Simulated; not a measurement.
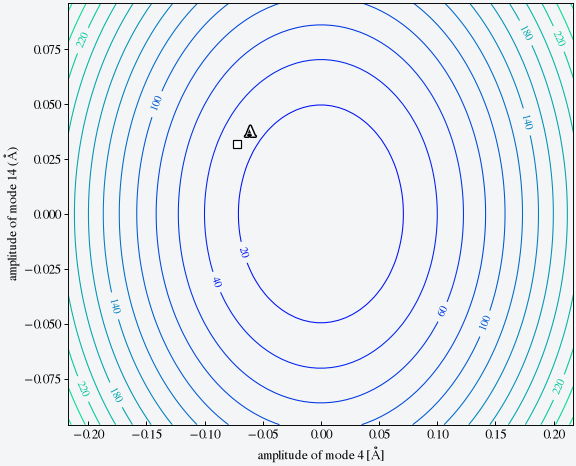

CaMg₂As₂ (P-3m1, No. 164; 5 atoms in the cell). The energy is mapped over two normal modes frozen in (zone-centre modes of the 5-atom cell of this scan). The first coordinate is: amplitude of mode 4 (111 cm⁻¹), largest displacement; the second: amplitude of mode 14 (277 cm⁻¹), largest displacement. Nothing is relaxed (the cell and all other modes fixed). The scan uses a 7 × 7 grid; 25 points were computed and 24 follow by symmetry. Points are written as (first, second). Energies are in meV per cell, from the lowest grid point. The calculation used an electronic-structure code, DFT PBEsol, scalar-relativistic, plane waves, PAW. Settings: cutoff 520 eV, k-mesh 9×9×4 in the order of the run's cell vectors, gaussian smearing 0.05 eV, no spin polarisation.

The picture shows contour lines labelled in meV, the point A. Between grid points the surface is interpolated.

Which way does the force act at A, and how strong is it?

Answer. A, at (−0.072 Å, 0.032 Å), is not a stationary point. The computed force is 580 meV for each Å towards larger values of the first coordinate and 520 meV for each Å towards smaller values of the second coordinate.

Timing: the run behind this (5 atoms in its input) took 8.8 min of wall time on one thread of AMD EPYC 9R14 (Zen 4). Launch command: `dft run input.yaml --threads 1 --pin off --max-ram 2048MiB --backend cpu --events-out ev --progress --plain --runs-dir out`. The host was shared, so the time is rough. The program was a development build.
